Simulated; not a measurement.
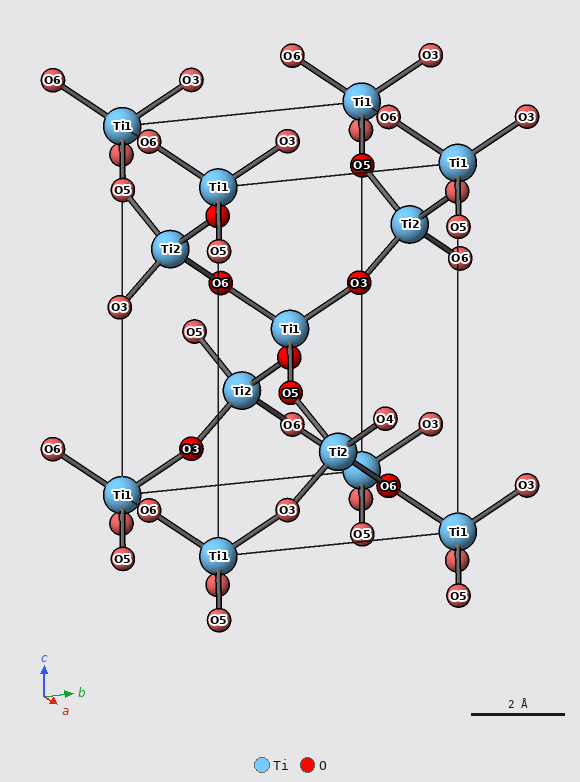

The structure of the first run (ball-and-stick view of the cell 2 times as large as that of the calculation, set on its symmetry axes, seen slightly off an axis; neighbours outside the cell are drawn fainter; atoms are numbered from 1 in the order of the input). An atom can appear more than once, as a periodic image.

**From TiO$_{2}$ to CO$_{2}$**

System: TiO$_{2}$ (I-42d, 6 atoms in the cell).
Method of the first run: DFT r2SCAN, scalar-relativistic, plane waves, PAW, no spin polarisation.
System of the second run: CO$_{2}$ (I-42d, 6 atoms in the cell).

On the first run: The structure was made by swapping elements on the sites of another compound; it need not be a known phase. On the second run: The structure was made by swapping elements on the sites of another compound; it need not be a known phase. It belongs to a series of runs on one base structure; here: Si -> C on all its sites, cell and atoms relaxed. Text and figures count atoms from 1; the logs count them from 0 in places.

### Input file, the first run
```yaml
crystal:
  lattice:
    - [-2.7749777706, 2.7749777706, 4.1034092686]
    - [2.7749777706, -2.7749777706, 4.1034092686]
    - [2.7749777706, 2.7749777706, -4.1034092686]
  atoms:
    - { symbol: Ti, position: [0.0, 0.0, 0.0] }
    - { symbol: Ti, position: [0.75, 0.25, 0.5] }
    - { symbol: O, position: [0.375, 0.2224564639, 0.3474564639] }
    - { symbol: O, position: [0.9724564639, 0.625, 0.8474564639] }
    - { symbol: O, position: [0.7775435361, 0.125, 0.1525435361] }
    - { symbol: O, position: [0.875, 0.0275435361, 0.6525435361] }
basis:
  ecutwfc: 500
kpoints:
  mp_grid: { grid: [6, 6, 6] }
hamiltonian:
  xc: r2scan
scf:
  occupations: { method: gaussian, width: 0.02 }
output:
  forces: true
  stress: true
  eigenvalues: true
relax:
  adjacent_minimum: "off"
  f_tol: 0.01
  max_steps: 60
  cell: { stress_tol: 0.1 }
```

Launched with:
```bash
dft run input.yaml --threads 1 --pin off --max-ram 2560MiB --backend cpu --events-out ev --progress --plain --runs-dir out
```

Hardware: 1 thread of Oxide Virtual Turin-like (Zen 5), 32 GiB of memory available, shared host.

### Output, shortened to warnings, some set-up lines, iterations and results (the first run)
```
Basis set: ecut = 500 eV, 3255 PW (Γ), exchange–correlation on 180×180×180 points (64 copies of the dense FFT grid, shifted against one another)
Symmetry: 8 space group operations
k-points: 30 of 216 (time reversal used)
Initial density: superposition of atomic densities (neutral atoms: chi_scale 0, normalization atom), corrected by the library's trained network
[...]
SCF iter   1: F=—  HF=-7291.765435 eV  |F-HF|=—  |Δ(HF+E_count)|=         —  Δρ=1.79e-2  dr2=4.56e-1  dr2_τ=3.95e-1  ethr=1.77e-3  ⟨swp⟩=5.1  Hψ=3837  notcnv=0
SCF iter   2: F=—  HF=-7291.792965 eV  |F-HF|=—  |Δ(HF+E_count)|=   2.75e-2  Δρ=1.17e-2  dr2=1.16e-1  dr2_τ=3.57e-2  ethr=9.51e-4  ⟨swp⟩=3.6  Hψ=1990  notcnv=0  defer=49
SCF iter   3: F=—  HF=-7291.774307 eV  |F-HF|=—  |Δ(HF+E_count)|=   1.87e-2  Δρ=2.99e-3  dr2=5.27e-3  dr2_τ=5.67e-4  ethr=2.42e-4  ⟨swp⟩=2.0  Hψ=1342  notcnv=0  defer=49
SCF iter   4: F=—  HF=-7291.775955 eV  |F-HF|=—  |Δ(HF+E_count)|=   1.65e-3  Δρ=6.72e-4  dr2=4.44e-4  dr2_τ=6.23e-5  ethr=1.10e-5  ⟨swp⟩=2.0  Hψ=1342  notcnv=0  defer=49
SCF iter   5: F=—  HF=-7291.775990 eV  |F-HF|=—  |Δ(HF+E_count)|=   3.51e-5  Δρ=1.15e-4  dr2=1.32e-5  dr2_τ=1.04e-6  ethr=9.24e-7  ⟨swp⟩=2.0  Hψ=1342  notcnv=0  defer=49
[... 126 lines ...]
SCF iter   6: F=—  HF=-7291.841448 eV  |F-HF|=—  |Δ(HF+E_count)|=   2.23e-9  Δρ=2.24e-6  dr2=1.69e-8  dr2_τ=5.32e-10  ethr=1.80e-10  ⟨swp⟩=2.2  Hψ=1298  notcnv=0
SCF iter   7: F=—  HF=-7291.841448 eV  |F-HF|=—  |Δ(HF+E_count)|=   3.29e-8  Δρ=4.43e-7  dr2=4.10e-10  dr2_τ=4.44e-11  ethr=3.52e-11  ⟨swp⟩=2.0  Hψ=1380  notcnv=0
SCF iter   8: F=-7291.841448 eV  HF=-7291.841448 eV  |F-HF|=9.09e-13  |Δ(HF+E_count)|=  3.82e-10  Δρ=1.54e-7  dr2=4.38e-11  dr2_τ=2.77e-12  ethr=1.00e-12  ⟨swp⟩=4.1  Hψ=2792  …
SCF 13 converged in 8 iterations: F = -7291.841448 eV  dr2 = 4.38e-11
relax step  13: F+E_penalty+E_count = -7291.84144814 eV  Δ(F+E_penalty+E_count) = -7.811e-3 eV  max|allowed force component| = 1.306e-3 eV/Å  Δτ_max = 0.0000 Å  P = -0.078 …
basis re-selected at this cell: Δ(F+E_penalty+E_count) = -7.811e-3 eV, ΔP = +0.008 GPa vs the last step (what re-selecting the basis moved, of the pressure what is left beyond the Pulay correction that the steps carried, after the strain that the cell walked since its last selection, with what the …
SCF converged after 8 iterations
Free energy (F): -7291.841448 eV
Harris-Foulkes:  -7291.841448 eV  (|F-HF|=9.09e-13)
Internal energy: -7291.841448 eV  (E = F + TS)
E sigma→0 (E₀):  -7291.841448 eV
Fermi energy:    0.910908 eV
--- Per-component energies (eV) ---
  E_band       = -848.089935
  E_kinetic    = 1249.233596
  E_local      = -6475.537131  (includes V_loc(G=0)·N_el)
  E_nonlocal   = 194.572619
  E_hartree    = 2664.215228
  E_xc         = -479.106623
  E_vxc        = -690.716427  (∫ρ·V_xc dr)
  E_paw        = -2749.740402  (= ΣΔE_a)
  E_vpaw       = -501.833321  (= ΣTr[D̂ρ^β])
  E_aug_tail   = 0.004083  (compensation charges beyond the density's cutoff)
  E_vtau       = 47.756711  (kinetic-family band-sum trace: ∫τ·v_τ [+ j·A + Jᵃ·Aᵃ] dr)
  E_ewald      = -1694.848141
  E_core_change = -0.634678  (= ΣΔE_core)
  E_smearing   = -0.000000  (= −TS)
  E_closure    = -0.000000  (closes the sum)
  Σ components = -7291.841448   (vs F -7291.841448, Δ=0.00e0)
--- Forces (eV/Å), atoms counted from 1 ---
  atom   1  Ti    -0.00000000     0.00000000     0.00000000
  atom   2  Ti     0.00000000    -0.00000000    -0.00000000
  atom   3  O     -0.00130586     0.00000000    -0.00000000
  atom   4  O      0.00000000    -0.00130586    -0.00000000
  atom   5  O     -0.00000000     0.00130586    -0.00000000
  atom   6  O      0.00130586     0.00000000    -0.00000000
  max |Σ_I F_I| component: 4.99e-18 eV/Å
--- Stress (GPa, compression-positive) ---
       -0.074293      -0.000000       0.000000
        0.000000      -0.074293       0.000000
        0.000000       0.000000      -0.084900
  P = ⅓ Tr σ = -0.0778 GPa (-0.778 kbar)
--- Relaxed structure (12 steps of the walk, 10 accepted, 1 SCFs on fresh bases) ---
  F+E_penalty+E_count = -7291.84144814 eV   max|allowed force component| = 1.306e-3 eV/Å   (the final SCF, on the basis selected at the relaxed cell)
  cell:  # Å, volume = 145.4081 Å³
    - [-2.9507447088323016, 2.9507447088323016, 4.175084150602137]
    - [2.9507447088323016, -2.9507447088323016, 4.175084150602137]
[...]
```

For the second run the input was changed thus:
```diff
-    - [-2.7749777706, 2.7749777706, 4.1034092686]
-    - [2.7749777706, -2.7749777706, 4.1034092686]
-    - [2.7749777706, 2.7749777706, -4.1034092686]
+    - [-1.9573239075, 1.9573239075, 2.9628125265]
+    - [1.9573239075, -1.9573239075, 2.9628125265]
+    - [1.9573239075, 1.9573239075, -2.9628125265]
-    - { symbol: Ti, position: [0.0, 0.0, 0.0] }
-    - { symbol: Ti, position: [0.75, 0.25, 0.5] }
-    - { symbol: O, position: [0.375, 0.2224564639, 0.3474564639] }
-    - { symbol: O, position: [0.9724564639, 0.625, 0.8474564639] }
-    - { symbol: O, position: [0.7775435361, 0.125, 0.1525435361] }
-    - { symbol: O, position: [0.875, 0.0275435361, 0.6525435361] }
+    - { symbol: C, position: [0.0, 0.0, 0.0] }
+    - { symbol: C, position: [0.75, 0.25, 0.5] }
+    - { symbol: O, position: [0.375, 0.2922286283, 0.4172286283] }
+    - { symbol: O, position: [1.0422286283, 0.625, 0.9172286283] }
+    - { symbol: O, position: [0.7077713717, 0.125, 0.0827713717] }
+    - { symbol: O, position: [0.875, -0.0422286283, 0.5827713717] }
-  mp_grid: { grid: [6, 6, 6] }
+  mp_grid: { grid: [8, 8, 8] }
```

What does this change do to the results?

The total energies belong to different systems, so their difference says nothing on which is more stable or more accurate. The gap on the mesh goes from 3.78 to 8.59 eV. The volume per atom goes from 24.23 to 7.56 Å³. The SCF takes 19 iterations over all geometry steps against 110. The irreducible k-points go from 30 to 59. On the same kind of shared host the second run took about 0.12 times as long.

### Output, shortened to warnings, some set-up lines, iterations and results (the second run)
```
Basis set: ecut = 500 eV, 1147 PW (Γ), exchange–correlation on 120×120×120 points (64 copies of the dense FFT grid, shifted against one another)
Symmetry: 8 space group operations
k-points: 59 of 512 (time reversal used)
Initial density: superposition of atomic densities (neutral atoms: chi_scale 0, normalization atom), corrected by the library's trained network
[...]
SCF iter   1: F=—  HF=-2772.875695 eV  |F-HF|=—  |Δ(HF+E_count)|=         —  Δρ=1.71e-2  dr2=1.06e-1  dr2_τ=7.14e-1  ethr=1.77e-3  ⟨swp⟩=6.1  Hψ=5957  notcnv=0
SCF iter   2: F=—  HF=-2772.984159 eV  |F-HF|=—  |Δ(HF+E_count)|=   1.08e-1  Δρ=7.37e-3  dr2=6.59e-3  dr2_τ=4.95e-3  ethr=3.32e-4  ⟨swp⟩=2.2  Hψ=2865  notcnv=0  defer=115
SCF iter   3: F=—  HF=-2772.983871 eV  |F-HF|=—  |Δ(HF+E_count)|=   2.88e-4  Δρ=3.10e-3  dr2=1.15e-3  dr2_τ=1.76e-4  ethr=2.06e-5  ⟨swp⟩=2.0  Hψ=2130  notcnv=0  defer=115
SCF iter   4: F=—  HF=-2772.984135 eV  |F-HF|=—  |Δ(HF+E_count)|=   2.64e-4  Δρ=1.21e-3  dr2=1.71e-4  dr2_τ=2.50e-5  ethr=3.60e-6  ⟨swp⟩=1.0  Hψ=1193  notcnv=0  defer=115
SCF iter   5: F=—  HF=-2772.984159 eV  |F-HF|=—  |Δ(HF+E_count)|=   2.37e-5  Δρ=2.09e-4  dr2=5.49e-6  dr2_τ=7.61e-7  ethr=5.33e-7  ⟨swp⟩=2.7  Hψ=2183  notcnv=0  defer=115
[... 17 lines ...]
SCF iter   2: F=—  HF=-2772.984291 eV  |F-HF|=—  |Δ(HF+E_count)|=   5.91e-8  Δρ=6.75e-6  dr2=2.69e-9  dr2_τ=1.54e-9  ethr=3.45e-11  ⟨swp⟩=3.0  Hψ=2381  notcnv=0
SCF iter   3: F=—  HF=-2772.984291 eV  |F-HF|=—  |Δ(HF+E_count)|=   4.08e-9  Δρ=9.72e-7  dr2=2.74e-10  dr2_τ=5.73e-11  ethr=8.42e-12  ⟨swp⟩=2.7  Hψ=2289  notcnv=0
SCF iter   4: F=-2772.984291 eV  HF=-2772.984291 eV  |F-HF|=2.27e-12  |Δ(HF+E_count)|=  7.59e-11  Δρ=1.63e-7  dr2=3.89e-12  dr2_τ=1.55e-12  ethr=1.00e-12  ⟨swp⟩=4.1  Hψ=4197  …
SCF 4 converged in 4 iterations: F = -2772.984291 eV  dr2 = 3.89e-12
relax step   4: F+E_penalty+E_count = -2772.98429108 eV  Δ(F+E_penalty+E_count) = +6.077e-5 eV  max|allowed force component| = 4.070e-4 eV/Å  Δτ_max = 0.0000 Å  P = -0.015 …
basis re-selected at this cell: Δ(F+E_penalty+E_count) = +6.077e-5 eV, ΔP = +0.001 GPa vs the last step (what re-selecting the basis moved, of the pressure what is left beyond the Pulay correction that the steps carried, after the strain that the cell walked since its last selection, with what the …
SCF converged after 4 iterations
Free energy (F): -2772.984291 eV
Harris-Foulkes:  -2772.984291 eV  (|F-HF|=2.27e-12)
Internal energy: -2772.984291 eV  (E = F + TS)
E sigma→0 (E₀):  -2772.984291 eV
Fermi energy:    9.251514 eV
--- Per-component energies (eV) ---
  E_band       = -130.406519
  E_kinetic    = 887.783579
  E_local      = -1734.175865  (includes V_loc(G=0)·N_el)
  E_nonlocal   = 241.516401
  E_hartree    = 576.060584
  E_xc         = -384.171638
  E_vxc        = -549.336340  (∫ρ·V_xc dr)
  E_paw        = -842.971009  (= ΣΔE_a)
  E_vpaw       = -163.054029  (= ΣTr[D̂ρ^β])
  E_aug_tail   = 0.004430  (compensation charges beyond the density's cutoff)
  E_vtau       = 34.734166  (kinetic-family band-sum trace: ∫τ·v_τ [+ j·A + Jᵃ·Aᵃ] dr)
  E_ewald      = -1516.853463
  E_core_change = -0.177311  (= ΣΔE_core)
  E_smearing   = -0.000000  (= −TS)
  E_closure    = -0.000000  (closes the sum)
  Σ components = -2772.984291   (vs F -2772.984291, Δ=0.00e0)
--- Forces (eV/Å), atoms counted from 1 ---
  atom   1  C     -0.00000000     0.00000000     0.00000000
  atom   2  C     -0.00000000    -0.00000000     0.00000000
  atom   3  O     -0.00040699    -0.00000000     0.00000000
  atom   4  O     -0.00000000    -0.00040699    -0.00000000
  atom   5  O      0.00000000     0.00040699     0.00000000
  atom   6  O      0.00040699     0.00000000    -0.00000000
  max |Σ_I F_I| component: 6.64e-17 eV/Å
--- Stress (GPa, compression-positive) ---
       -0.012357       0.000000      -0.000000
        0.000000      -0.012357      -0.000000
       -0.000000      -0.000000      -0.021157
  P = ⅓ Tr σ = -0.0153 GPa (-0.153 kbar)
--- Relaxed structure (3 steps of the walk, 3 accepted, 1 SCFs on fresh bases) ---
  F+E_penalty+E_count = -2772.98429108 eV   max|allowed force component| = 4.070e-4 eV/Å   (the final SCF, on the basis selected at the relaxed cell)
  cell:  # Å, volume = 45.3590 Å³
    - [-1.9548155986128164, 1.9548155986128164, 2.967509355864355]
    - [1.9548155986128164, -1.9548155986128164, 2.967509355864355]
[...]
```

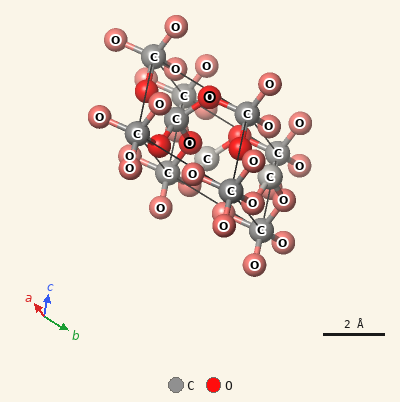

The input structure of the second run (ball-and-stick view of the cell of the calculation, seen at an oblique angle; neighbours outside the cell are drawn fainter). An atom can appear more than once, as a periodic image.

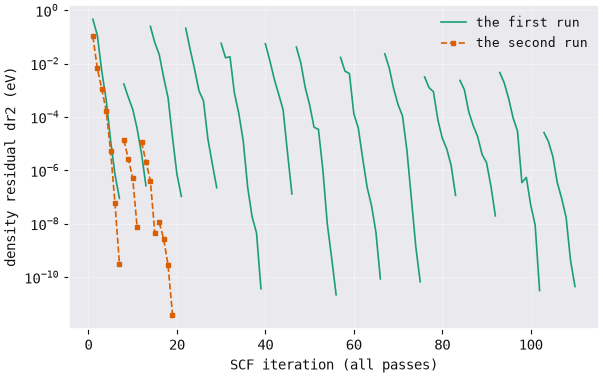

Convergence of the two runs: density residual dr2 against the SCF iteration. A break in a curve parts two SCF passes. The first run takes 110 iterations in all, and the second run takes 19.

### The two runs side by side

| quantity | the first run | the second run |
| --- | --- | --- |
| outcome | converged | converged |
| free energy per atom (eV) | −1215.3069 | −462.1640 |
| gap on the mesh (eV) | 3.78 | 8.59 |
| pressure (GPa) | −0.08 | −0.02 |
| volume per atom (Å³) | 24.23 | 7.56 |
| largest force (eV/Å) | 0.001 | 0.000 |
| SCF iterations | 110 | 19 |
| irreducible k-points | 30 | 59 |
| wall time (shared host) | 4.4 min | 33 s |
